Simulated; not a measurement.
**Run report: Ga₂₄P₂₃Cl (charge +1), single-point calculation (part 1 of 3)**

The run: single-point calculation of Ga₂₄P₂₃Cl (defect cell, 48 atoms in the cell, total charge +1). Method and program: DFT PBE, scalar-relativistic, plane waves, PAW, spin-polarised.

The structure derives from a Materials Project entry.

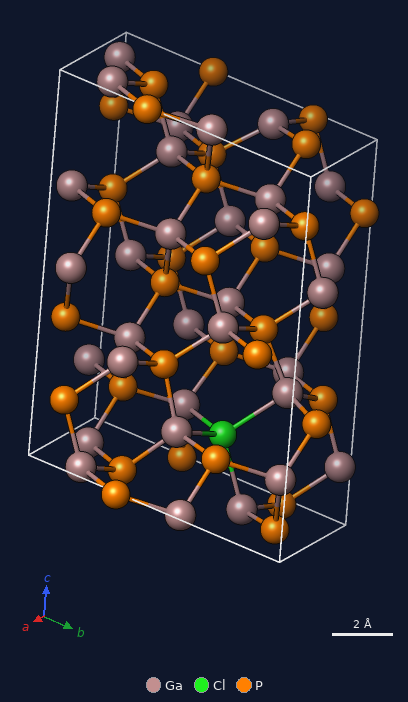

Fig. 1: The input geometry (ball-and-stick view of the cell of the calculation, seen slightly off an axis). An atom can appear more than once, as a periodic image.

## Key numbers

```json
{"quantity": "outcome", "value": "converged"}
{"quantity": "electrons treated", "value": "433"}
{"quantity": "free energy", "value": "−109278.9825 eV"}
{"quantity": "Fermi energy", "value": "8.525 eV"}
{"quantity": "gap on the k-point mesh", "value": "none (metallic)"}
{"quantity": "net moment of the cell", "value": "0.00 μB"}
{"quantity": "integrated absolute moment", "value": "0.00 μB"}
{"quantity": "largest force (length of the vector)", "value": "0.170 eV/Å"}
{"quantity": "hardware", "value": "8 threads of Intel Xeon (Granite Rapids), 32 GiB of memory available, shared host"}
{"quantity": "wall time", "value": "1.9 min (CPU time 14 min)"}
{"quantity": "peak memory", "value": "9.7 GiB"}
```

## Remarks

The program warns: starting moments were lost or changed. The cell is charged and computed with a neutralising background, so its energy and pressure depend on the cell and aren't those of a real crystal.

## Input
```yaml
crystal:
  lattice:
    - [-5.762578, 3.327026, 6.332933]
    - [5.762578, -3.327026, 6.332933]
    - [5.762578, 9.981078, -6.332932]
  atoms:
    - { symbol: Ga, position: [0.2278315758, 0.395841487, 0.1663559258], spin: 0.2 }
    - { symbol: Ga, position: [0.7492568737, 0.9163307116, 0.1665315208] }
    - { symbol: Ga, position: [0.5832242492, 0.2510817469, 0.3338882107] }
    - { symbol: Ga, position: [0.0838886716, 0.7508568488, 0.3346351828] }
    - { symbol: Ga, position: [0.9186766579, 0.0841735542, 0.5012517133] }
    - { symbol: Ga, position: [0.4165700449, 0.582567038, 0.5007243929] }
    - { symbol: Ga, position: [0.2511527852, 0.9168559905, 0.6667748943] }
    - { symbol: Ga, position: [0.7507900272, 0.4165535648, 0.6661314615] }
    - { symbol: Ga, position: [0.5838363448, 0.7493895816, 0.8317063152] }
    - { symbol: Ga, position: [0.0822546195, 0.2481827735, 0.8321257264] }
    - { symbol: Ga, position: [0.9155922769, 0.5826266245, -0.0017433256] }
    - { symbol: Ga, position: [0.4158250001, 0.0835718997, -0.000943703] }
    - { symbol: Ga, position: [0.1663948554, -0.0002216148, 0.1665523074] }
    - { symbol: Ga, position: [0.6920192758, 0.4879422655, 0.1664014806], spin: 0.2 }
    - { symbol: Ga, position: [0.5066671792, 0.8581216061, 0.3518751811], spin: 0.2 }
    - { symbol: Ga, position: [-0.0006294007, 0.3320802383, 0.3344520989] }
    - { symbol: Ga, position: [0.8353417354, 0.6685215568, 0.5009193775] }
    - { symbol: Ga, position: [0.3339578342, 0.167926666, 0.5008981905] }
    - { symbol: Ga, position: [0.1660897156, 0.4997591881, 0.6654510413] }
    - { symbol: Ga, position: [0.6670737754, 0.0008406426, 0.6674188866] }
    - { symbol: Ga, position: [0.500880492, 0.3339101275, 0.831960751] }
    - { symbol: Ga, position: [-0.0004851271, 0.8334268839, 0.8320665859] }
    - { symbol: Ga, position: [0.831300304, 0.1639464026, -0.0015882395] }
    - { symbol: Ga, position: [0.3210366083, 0.6727447764, -0.01930072], spin: 0.2 }
    - { symbol: Cl, position: [0.432103159, 0.6030735429, 0.1661417174], spin: 0.2 }
    - { symbol: P, position: [0.9372868671, 0.1045339613, 0.1664759913] }
    - { symbol: P, position: [0.7715585162, 0.4375693073, 0.3355668882] }
    - { symbol: P, position: [0.2680544009, 0.9387902821, 0.3339597338] }
    - { symbol: P, position: [0.1042221644, 0.2698523401, 0.5003577854] }
    - { symbol: P, position: [0.6049724532, 0.769397624, 0.502235598] }
    - { symbol: P, position: [0.4376264786, 0.1037075275, 0.6665181655] }
    - { symbol: P, position: [0.9374606942, 0.6036178049, 0.6662470617] }
    - { symbol: P, position: [0.7702210795, 0.9358784118, 0.8324281742] }
    - { symbol: P, position: [0.2692154678, 0.4335041479, 0.8306552514] }
    - { symbol: P, position: [0.1006271756, 0.7713943108, -0.0008226761] }
    - { symbol: P, position: [0.6024542321, 0.2683248985, -0.0026611745] }
    - { symbol: P, position: [0.3554024912, 0.1848430072, 0.166457261] }
    - { symbol: P, position: [0.8569874211, 0.6872939896, 0.1664688458] }
    - { symbol: P, position: [0.6887898046, 0.0232311969, 0.3349703493] }
    - { symbol: P, position: [0.185497384, 0.52119696, 0.3356234429] }
    - { symbol: P, position: [0.0217384549, 0.8549507563, 0.5008252341] }
    - { symbol: P, position: [0.5208388929, 0.3537863381, 0.500276087] }
    - { symbol: P, position: [0.3531307166, 0.686838902, 0.6665390918] }
    - { symbol: P, position: [0.8530201512, 0.1868276882, 0.6663763942] }
    - { symbol: P, position: [0.687210587, 0.5204658446, 0.8320436597] }
    - { symbol: P, position: [0.1871191918, 0.0199401352, 0.832692288] }
    - { symbol: P, position: [0.0161519588, 0.3518745615, -0.0028414531] }
    - { symbol: P, position: [0.5203697448, 0.8547302394, -0.0019456935] }
magnetization:
  spin_polarized: true
total_charge: 1
basis:
  ecutwfc: 420
  fft_grid_basis: typed
kpoints:
  mp_grid: { grid: [2, 2, 2] }
hamiltonian:
  xc: pbe
  pseudopotentials: { kind: paw }
scf:
  occupations: { method: gaussian, width: 0.05 }
output:
  forces: true
  stress: false
  eigenvalues: true
  bader: true
  write_density: true
  volumetric_format: npy
  populations: true
```

Run as:
```bash
dft run input.yaml --threads 8 --pin off --max-ram 16384MiB --backend cpu --events-out ev --progress --plain --runs-dir out
```

## Log
```
Engine: dft, x86_64-unknown-linux-gnu
Pseudopotentials: kind: paw
Pseudopotential: Ga, paw, valence charge 13, recommended cutoff 420 eV (normal), Ga.paw
Pseudopotential: Cl, paw, valence charge 7, recommended cutoff 420 eV (normal), Cl.paw
Pseudopotential: P, paw, valence charge 5, recommended cutoff 420 eV (normal), P.paw
Functional definition: PBE
  parameter kappa = 0.804
  parameter beta = 0.06672455060314922
  exchange = pbe_x(kappa = kappa, mu = beta*pi^2/3)
  correlation = pbe_c(beta = beta)
Crystal: 48 atoms, lattice volume = 971.332 Å³
Basis set: ecut = 420 eV, 18977 PW (Γ), exchange–correlation on 128×128×180 points (8 copies of the dense FFT grid, shifted against one another)
Bands: 265, of which v1, the nominal top of the filled ones, is band 217 counted from 1 (216 counted from 0)
Symmetry: 1 space group operations
Space group: P1 (ITA 1), of the structure as read, at distance tolerance 9.9e-5 Å
Magnetic group: BNS 1.1 (UNI 1), of the structure as read, at distance tolerance 9.9e-5 Å
k-points: 8
Non-local potential: Ga, projectors of the file, l = 0: 2, l = 1: 2, l = 2: 3, l = 3: 1
Non-local potential: Cl, projectors of the file, l = 0: 2, l = 1: 2, l = 2: 2
Non-local potential: P, projectors of the file, l = 0: 2, l = 1: 2, l = 2: 2
PAW form: soft (Blöchl's): semilocal exchange-correlation on the pseudo side does not see the compensation charge
PAW one-centre angular grid: Ga, 590 points (default); XC on 64 Gauss nodes
PAW one-centre angular grid: Cl, 110 points (default); XC on 64 Gauss nodes
PAW one-centre angular grid: P, 110 points (default); XC on 64 Gauss nodes
Initial density: superposition of atomic densities (chi_scale 0.1, normalization cell, long waves kept (reshape's long-wave potential 0.48 eV rms))
Starting moments: Σ|m| = 1 μB on 5 of 48 sites
Initial wavefunctions: pseudopotential atomic-orbital guess
Functional: x = pbe(κ = 0.804, μ = 0.2195149727645171), c = pbe(β = 0.06672455060314922)
SCF iter   1: F=—  HF=-109292.892214 eV  |F-HF|=—  |Δ(HF+E_count)|=         —  Δρ=2.81e-2 (↑2.77e-2 ↓2.81e-2)  dr2=6.31e1  dr2_m=3.24e-1  M=0.021 μB ∫|m|=0.109 μB  β_m=0.30  ethr=3.10e-3  ⟨swp⟩=8.0  Hψ=17920  notcnv=0  defer=10
preconditioner: auto → Kerker (q_TF=auto, 2.385 Å⁻¹)  [metal: Δε(μ)=0.004 eV  Ē_g=13.740 eV  σ=0.050 eV  W_gap=0.04  n_scr=208 (ndim 8)  ℏωp=24.8 eV  f_vac=0.000  D(μ)=8.36/eV (n_scr^D=32)]
spin=Collinear: Kerker preconditioning applied to the charge; magnetization (m = ρ↑ − ρ↓) channel mixes plain (no charge-response kernel on spin).
SCF iter   2: F=—  HF=-109286.947551 eV  |F-HF|=—  |Δ(HF+E_count)|=    5.94e0  Δρ=2.02e-2 (↑1.98e-2 ↓2.02e-2)  dr2=3.56e1  dr2_m=1.65e-1  M=0.015 μB ∫|m|=0.074 μB  β_m=0.30  ethr=3.10e-3  ⟨swp⟩=2.0  Hψ=6548  notcnv=0  defer=551
SCF iter   3: F=—  HF=-109280.648279 eV  |F-HF|=—  |Δ(HF+E_count)|=    6.30e0  Δρ=7.40e-3 (↑7.27e-3 ↓7.40e-3)  dr2=8.13e0  dr2_m=8.26e-2  M=0.025 μB ∫|m|=0.053 μB  β_m=0.30  ethr=3.10e-3  ⟨swp⟩=4.1  Hψ=8600  notcnv=0  defer=656
SCF iter   4: F=—  HF=-109279.604681 eV  |F-HF|=—  |Δ(HF+E_count)|=    1.04e0  Δρ=6.32e-3 (↑6.32e-3 ↓5.67e-3)  dr2=3.38e0  dr2_m=4.11e-2  M=0.026 μB ∫|m|=0.051 μB  β_m=0.30  ethr=1.88e-3  ⟨swp⟩=4.8  Hψ=4795  notcnv=0  defer=650
SCF iter   5: F=—  HF=-109279.099682 eV  |F-HF|=—  |Δ(HF+E_count)|=   5.05e-1  Δρ=3.35e-3 (↑3.35e-3 ↓2.64e-3)  dr2=1.00e0  dr2_m=2.05e-2  M=0.017 μB ∫|m|=0.034 μB  β_m=0.30  ethr=7.81e-4  ⟨swp⟩=3.8  Hψ=8458  notcnv=0  defer=656
SCF iter   6: F=—  HF=-109279.029568 eV  |F-HF|=—  |Δ(HF+E_count)|=   7.01e-2  Δρ=2.37e-3 (↑2.26e-3 ↓2.37e-3)  dr2=3.81e-1  dr2_m=1.03e-2  M=0.006 μB ∫|m|=0.023 μB  β_m=0.30  ethr=2.32e-4  ⟨swp⟩=4.2  Hψ=4923  notcnv=0  defer=656
SCF iter   7: F=—  HF=-109278.978440 eV  |F-HF|=—  |Δ(HF+E_count)|=   5.11e-2  Δρ=1.52e-3 (↑9.63e-4 ↓1.52e-3)  dr2=7.28e-2  dr2_m=5.11e-3  M=0.002 μB ∫|m|=0.017 μB  β_m=0.30  ethr=8.79e-5  ⟨swp⟩=4.4  Hψ=8332  notcnv=0  defer=668
SCF iter   8: F=—  HF=-109278.977790 eV  |F-HF|=—  |Δ(HF+E_count)|=   6.50e-4  Δρ=9.94e-4 (↑7.96e-4 ↓9.94e-4)  dr2=4.41e-2  dr2_m=2.55e-3  M=0.002 μB ∫|m|=0.013 μB  β_m=0.30  ethr=1.68e-5  ⟨swp⟩=2.1  Hψ=7158  notcnv=0  defer=668
Mixer restart at iter 8: flushing history
spin-set hold released at iteration 8 (site moments contracting): the magnetisation degrees of freedom join the quasi-Newton model from the next iteration; the mixer history was flushed
SCF iter   9: F=—  HF=-109278.977392 eV  |F-HF|=—  |Δ(HF+E_count)|=   3.98e-4  Δρ=7.34e-4 (↑5.86e-4 ↓7.34e-4)  dr2=3.11e-2  dr2_m=1.28e-3  M=0.001 μB ∫|m|=0.010 μB  β_m=0.65  ethr=1.02e-5  ⟨swp⟩=2.0  Hψ=5445  notcnv=0  defer=668
preconditioner: auto → Resta (q_TF=auto, 2.385 Å⁻¹)  ε∞=4.2  [insulator: Δε(μ)=0.144 eV  Ē_g=13.942 eV  σ=0.050 eV  W_gap=0.96  n_scr=208 (ndim 8)  ℏωp=24.8 eV  f_vac=0.026  D(μ)=1.37/eV (n_scr^D=0)  ε∞_Penn≈4.2]
spin=Collinear: Resta preconditioning applied to the charge; magnetization (m = ρ↑ − ρ↓) channel mixes plain (no charge-response kernel on spin).
SCF iter  10: F=—  HF=-109278.981188 eV  |F-HF|=—  |Δ(HF+E_count)|=   3.80e-3  Δρ=2.12e-4 (↑2.12e-4 ↓2.10e-4)  dr2=2.79e-3  dr2_m=6.09e-7  M=0.000 μB ∫|m|=0.002 μB  β_m=0.64  ethr=7.19e-6  ⟨swp⟩=2.0  Hψ=7042  notcnv=0  defer=668
SCF iter  11: F=—  HF=-109278.981992 eV  |F-HF|=—  |Δ(HF+E_count)|=   8.04e-4  Δρ=1.04e-4 (↑1.04e-4 ↓1.03e-4)  dr2=7.50e-4  dr2_m=4.71e-6  M=-0.000 μB ∫|m|=0.001 μB  β_m=0.77  ethr=6.44e-7  ⟨swp⟩=2.8  Hψ=7036  notcnv=0  defer=668
SCF iter  12: F=—  HF=-109278.982645 eV  |F-HF|=—  |Δ(HF+E_count)|=   6.52e-4  Δρ=3.49e-5 (↑3.31e-5 ↓3.49e-5)  dr2=7.99e-5  dr2_m=3.02e-7  M=-0.000 μB ∫|m|=0.000 μB  β_m=0.73  ethr=1.73e-7  ⟨swp⟩=2.0  Hψ=6914  notcnv=0  defer=668
SCF iter  13: F=—  HF=-109278.982538 eV  |F-HF|=—  |Δ(HF+E_count)|=   1.07e-4  Δρ=1.26e-5 (↑1.26e-5 ↓1.20e-5)  dr2=6.70e-6  dr2_m=6.56e-8  M=-0.000 μB ∫|m|=0.000 μB  β_m=0.74  ethr=1.85e-8  ⟨swp⟩=2.6  Hψ=7734  notcnv=0  defer=668
SCF iter  14: F=—  HF=-109278.982546 eV  |F-HF|=—  |Δ(HF+E_count)|=   8.39e-6  Δρ=5.11e-6 (↑5.11e-6 ↓5.00e-6)  dr2=1.06e-6  dr2_m=1.49e-9  M=-0.000 μB ∫|m|=0.000 μB  β_m=0.70  ethr=1.55e-9  ⟨swp⟩=2.5  Hψ=7248  notcnv=0  defer=668
SCF iter  15: F=—  HF=-109278.982547 eV  |F-HF|=—  |Δ(HF+E_count)|=   9.34e-7  Δρ=2.33e-6 (↑2.33e-6 ↓2.22e-6)  dr2=3.06e-7  dr2_m=1.63e-9  M=-0.000 μB ∫|m|=0.000 μB  β_m=0.75  ethr=2.45e-10  ⟨swp⟩=2.2  Hψ=7046  notcnv=0  defer=668
SCF iter  16: F=-109278.982547 eV  HF=-109278.982547 eV  |F-HF|=2.41e-8  |Δ(HF+E_count)|=   2.69e-7  Δρ=6.39e-7 (↑6.39e-7 ↓6.22e-7)  dr2=2.49e-8  dr2_m=3.78e-11  M=-0.000 μB ∫|m|=0.000 μB  ethr=2.31e-11  ⟨swp⟩=15.6  Hψ=24018  notcnv=0
SCF 1 converged in 16 iterations: F = -109278.982547 eV  dr2 = 2.49e-8
  greatest PAW one-centre occupation: 0.995 electrons in one spin orbital (limit 2), on the Ga atom at site 0 (counted from 0), in its partial waves of l = 2
```

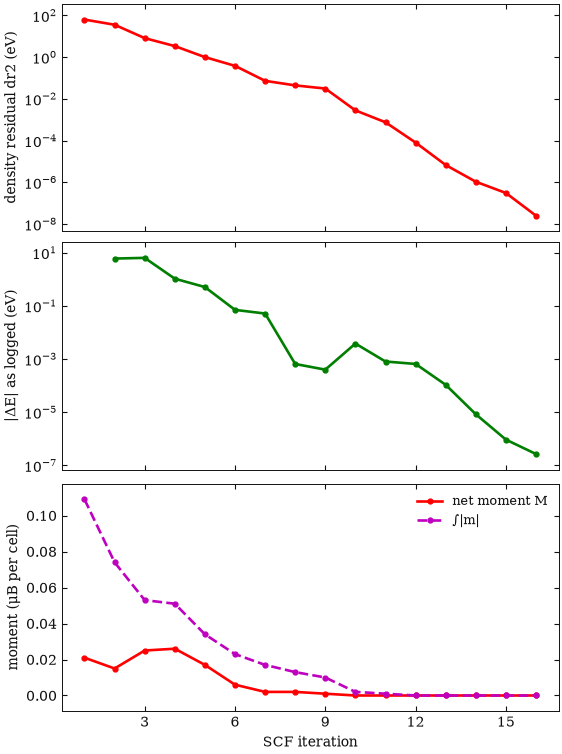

Fig. 2: Convergence of the self-consistent field: density residual dr2, size of the energy change and magnetic moment against the SCF iteration. The residual falls at every step. The net moment stays at 0.0 μB per cell, and ∫|m| falls to zero.

```
WARN: the starting moments were not kept: the SCF closed with an absolute magnetisation of 6.6e-6 μB, where they sum to 1 μB in size (5 sites). That is at most 0.1 of that sum. Measured as dr2_m measures the in/out step, that magnetisation stands 5.4e-13 eV from none, at or under the dr2_threshold of 1.0e-7 eV: it is no larger than a step whose dr2_m would equal this threshold. The system may hold no moment; this SCF shows only that its start led to no more than that. To try another start: raise the starting moments (crystal.atoms[].spin, magnetization.per_species, magnetization.initial_magnetization, or on a non-collinear deck that types none of these the spinor_matrix: blocks that start its atoms; where the total moment is fixed, keep their sum and leave initial_magnetization as it is; typed ones take the place of any that the run laid by itself, positive ones on a crystal's lanthanoids without a Hubbard term where scf.initial_density.shell_occupations: [] is typed) or, if the notice of its spin-set hold's release reads "site moments contracting" or "site moments show no strong build", lengthen the hold (scf.mixing.spin_hold: { on: { confirm: 4 } }). Each may lead to a state that holds a moment. A second SCF, from the converged charge density, with the starting moments and any scf.initial_density.shell_occupations laid on it anew, would have followed, and was not run: the deck does not ask for one (magnetization.retry_lost_moments is false, the default). To let it run, set magnetization.retry_lost_moments: true and run the deck again, where that key's refused combinations let it; where memory then withholds it, that run's warning says so.
SCF converged after 16 iterations
Magnetization: -0.0000 μB (216.5000 up, 216.5000 down)
Absolute magnetization: 0.0000 μB (∫|ρ↑−ρ↓|, with the PAW one-centre terms)
Spin contamination: 0.0000 ħ² per cell (⟨S²⟩ above its minimum at these occupations)
Per-site moments (μB) at R_I (Å): [(-5.855770141852881e-8, 0.9539119315798652), (-2.607635011810471e-8, 0.9766620207081632), (-3.3487270538400764e-8, 0.9692893398148938), (-3.469836303850276e-8, 0.9684023168900401), (-1.2420452997922693e-8, 0.9693978733311802), (-2.609898904261172e-8, 0.9694993728626377), (-1.501798683427598e-9, 0.9700995760372193), (-8.552820117970075e-10, 0.9701169720132778), (-1.2504735972276973e-8, 0.9695665331080182), (-2.643925617864812e-8, 0.9693412880421636), (-3.290548882981902e-8, 0.9685341939060199), (-3.351628702083759e-8, 0.9690920161183516), (-3.083544154503694e-8, 0.9706096876854313), (-6.659435689314497e-8, 0.9525844859714035), (-5.0399349618903154e-8, 0.9534551048688577), (-1.1515032239276075e-8, 0.9675419351005112), (-2.6520589952727076e-8, 0.9695124778254041), (-7.52224132967024e-9, 0.9691581753110605), (-9.482938077404397e-9, 0.9686491630245638), (-8.567857315781602e-9, 0.968545321230266), (-2.644353480801442e-8, 0.9697705594931674), (-8.970686806992144e-9, 0.9693139259940297), (-1.295045662448756e-8, 0.9676230853581902), (-4.715449246476851e-8, 0.9533465750060354), (1.738461077663273e-7, 1.0755760642653769), (-1.628740401389591e-8, 0.9721055192910376), (1.285022882830306e-7, 0.9527316352593146), (1.2073510630867444e-7, 0.9534551048688577), (2.858541565579257e-8, 0.9675419351005112), (1.1527173106489043e-7, 0.9538187272198501), (-1.1016667509125626e-9, 0.9694330972608747), (-2.8610825998581378e-12, 0.9695124778254041), (2.6014565165752713e-8, 0.9676230853581902), (1.1358818817873368e-7, 0.9535102585079912), (1.2087709315457946e-7, 0.9533465750060354), (1.3388522066078834e-7, 0.9525844859714035), (1.1550078983251024e-7, 0.954578388372288), (1.2584635138732252e-7, 0.9562182795172007), (1.0562620950748113e-7, 0.9557783074029351), (1.0945557897418232e-7, 0.9540372649862561), (5.2302008557519e-10, 0.9684023168900401), (5.847390427362875e-10, 0.9692893398148938), (5.602471125194196e-10, 0.9694993728626377), (-1.434544302810239e-9, 0.9693412880421636), (-2.963943461571948e-9, 0.9685341939060199), (-1.1122967263614774e-9, 0.9690920161183516), (1.1020931611608957e-7, 0.9539119315798652), (1.0532706347290565e-7, 0.9555550587759587)]
Free energy (F): -109278.982547 eV
Harris-Foulkes:  -109278.982547 eV  (|F-HF|=2.41e-8)
Internal energy: -109278.980612 eV  (E = F + TS)
E sigma→0 (E₀):  -109278.981580 eV
Entropy (-TS):   -0.001935 eV (-0.040 meV/atom)
Fermi energy:    8.524847 eV
--- Per-component energies (eV) ---
  E_band       = -1422.187306
  E_kinetic    = 4553.808738
  E_local      = -53013.258001  (includes V_loc(G=0)·N_el)
  E_nonlocal   = 11003.516019
  E_hartree    = 24491.062407
  E_xc         = -3176.497664
  E_vxc        = -2907.607476  (∫ρ·V_xc dr)
  E_paw        = -61487.929625  (= ΣΔE_a)
  E_vpaw       = -10040.770889  (= ΣTr[D̂ρ^β])
  E_aug_tail   = -0.002434  (compensation charges beyond the density's cutoff)
  E_ewald      = -31649.680054
  E_smearing   = -0.001935  (= −TS)
  E_closure    = 0.000000  (closes the sum)
  E_deformation_potential = 13.445024  (in the stress; not in F)
  Σ components = -109278.982547   (vs F -109278.982547, Δ=0.00e0)
```
